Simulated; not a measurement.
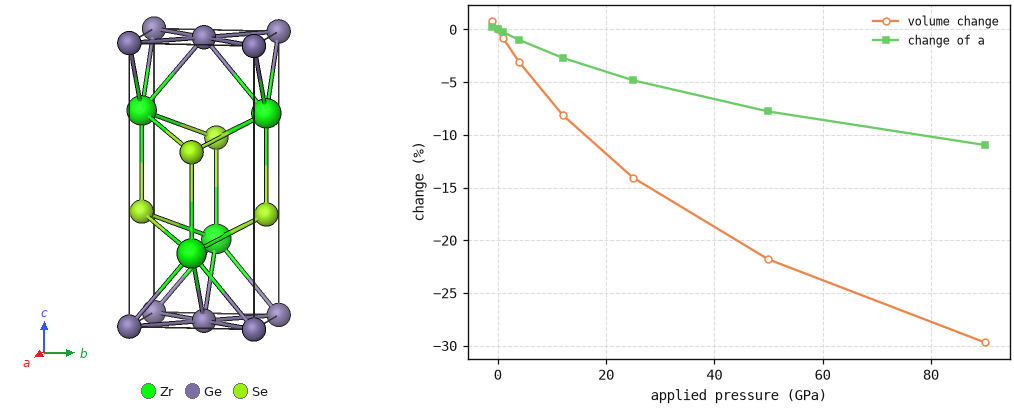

The picture above shows the volume change and change of a against applied pressure for ZrGeSe, space group P4/nmm (No. 129). The conventional cell is drawn beside the plot.

Cell as given: a = 3.681 Å, b = 3.681 Å, c = 8.268 Å, α = 90.00°, β = 90.00°, γ = 90.00°; 6 atoms.

Calculation: volume, enthalpy and cell of a crystal along a series of hydrostatic pressures at zero temperature, keeping its symmetry; changes are against the given cell; the k mesh follows the cell and the gap; plane waves with PAW datasets, Γ-centred k mesh. Level: PBEsol, no spin polarisation.

```csv
setting,value
wave cutoff,420 eV
occupations,Gaussian
k mesh at zero pressure,10×10×4
smearing width at zero pressure,0.1 eV
```

The change of b equals the change of a.

Question: How does the volume change vary with applied pressure?

Answer: It falls from 0.84 % at applied pressure −1 GPa to −29.69 % at 90 GPa.

Question: What does the change of a do across the range?

Answer: It falls from 0.26 % at applied pressure −1 GPa to −10.96 % at 90 GPa.

Question: Is there a gap?

Answer: No, the levels on the k mesh show a metal at every point.

Caveats: far from the equilibrium volume.

Run times: 8 timed runs behind this (inputs of 6 atoms) took 1.8 to 3.2 min of wall time each (median 2.3 min), on one thread of Arm Neoverse V1 or Arm Neoverse V2. Of these: PBEsol cell relaxation, 2.8 min. Launch command: `dft run input.yaml --threads 1 --pin off --max-ram 2560MiB --backend cpu --events-out ev --progress --plain --runs-dir out`. The hosts were shared, and the program was a development build.
